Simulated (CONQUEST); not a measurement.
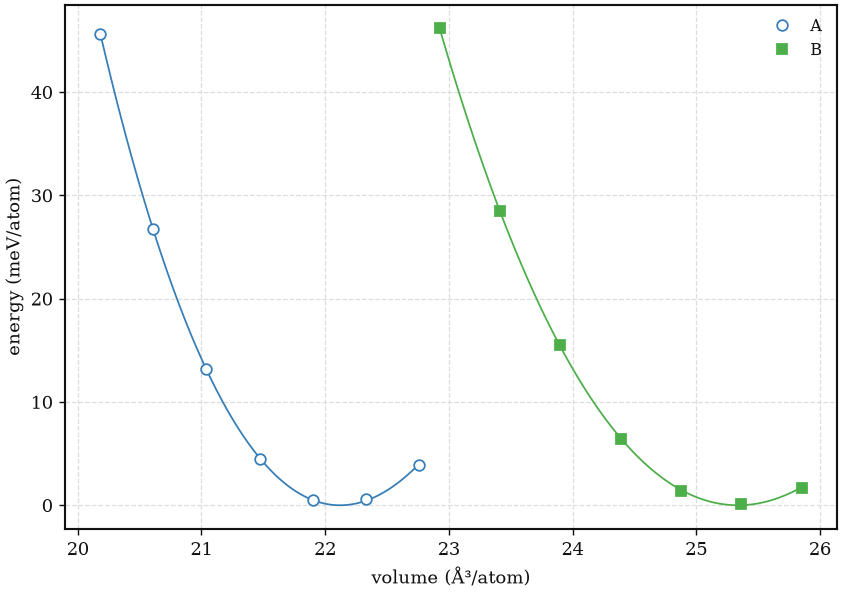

The figure compares two calculations of the energy against volume, each curve from its own zero. The first is for SnP, space group Fm-3m (No. 225).

The cell holds 4 atoms.

How it was computed, with CONQUEST 1.3: DFT in numerical atomic orbitals with pseudopotentials, no spin polarisation; energies at scaled volumes of the given cell, shape and fractions fixed, counted from the fit's minimum, third-order Birch-Murnaghan fit. Level: PBE.

| setting | value |
| --- | --- |
| k mesh | 7×7×5 |
| occupations | Fermi–Dirac |
| smearing width | 0.05 eV |
| potentials | PseudoDojo NC PBE |
| program settings | basis DZP, grid points 40,40,60 |

In the second, P is replaced by S on all its sites, which gives SnS in the same structure.

Which of A and B is the second calculation, and what did the change do?

Answer. B. The equilibrium volume rises from 22.12 to 25.34 Å³/atom (+15 %) and the bulk modulus falls from 72.9 to 55.3 GPa (−24 %).

V0 and the bulk modulus come from third-order Birch–Murnaghan fits.

Two timed runs behind this (PBE equation of state) took 9 min of wall time each, on one thread of Intel Xeon Platinum 8175M (Skylake/Cascade Lake) or Intel Xeon Platinum 8259CL (Skylake/Cascade Lake). The hosts were shared, so the times are rough.
